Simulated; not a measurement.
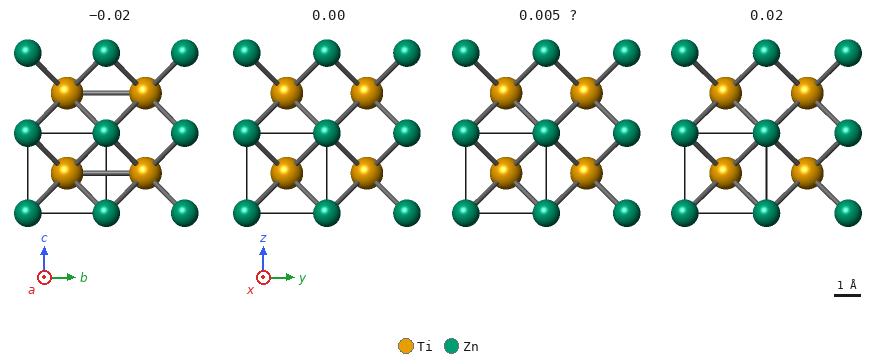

A scan of crystalline TiZn (Pm-3m): the cell is strained along y alone, with the atoms kept at their fractional coordinates. x, y and z are the Cartesian axes of the input. The picture is a ball-and-stick view of the cell of the calculation, repeated 3 × 2 × 2 with one cell outlined, seen along the a axis.

All numbers below come from DFT PBEsol, scalar-relativistic, plane waves, PAW. Settings: plane-wave cutoff 420 eV; k-point mesh 16 × 16 × 16; occupations gaussian; smearing width 0.15 eV; no spin polarisation. Energies (free energies at the smearing named) are counted from the cell as listed in its source, which wasn't relaxed.

```csv
strain,energy change (meV/atom)
−0.020,−2.6
−0.015,−2.5
−0.010,−2.0
0.000,0.0
0.005,?
0.015,5.4
0.020,7.8
```

Estimate the missing energy from the other rows, and compare with the calculation.

A straight line between the two neighbours gives 1.8 meV/atom. A cubic through the four nearest rows (−0.010, 0.000, 0.015, 0.020) gives, with Lagrange weights, (−0.1000)(−2.0) + (0.7500)(0.0) + (0.6000)(5.4) + (−0.2500)(7.8) = 1.5 meV/atom. The calculation gives 1.5 meV/atom, so the cubic is right to the digits shown and the straight line 0.3 meV/atom too high, as the curve bends upwards here.

The whole profile:

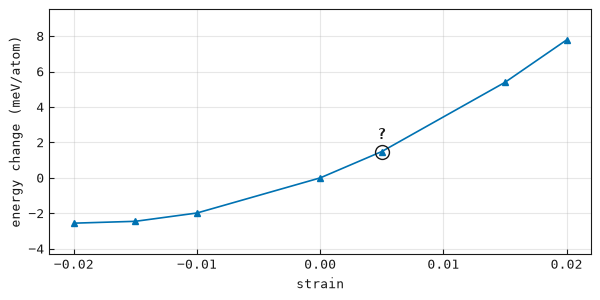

Run times: 7 of the runs behind this (PBEsol single point; inputs of 2 atoms) took 1.7 to 4.1 s of wall time each (median 4 s), on one thread (processor not recorded). The program was a development build.
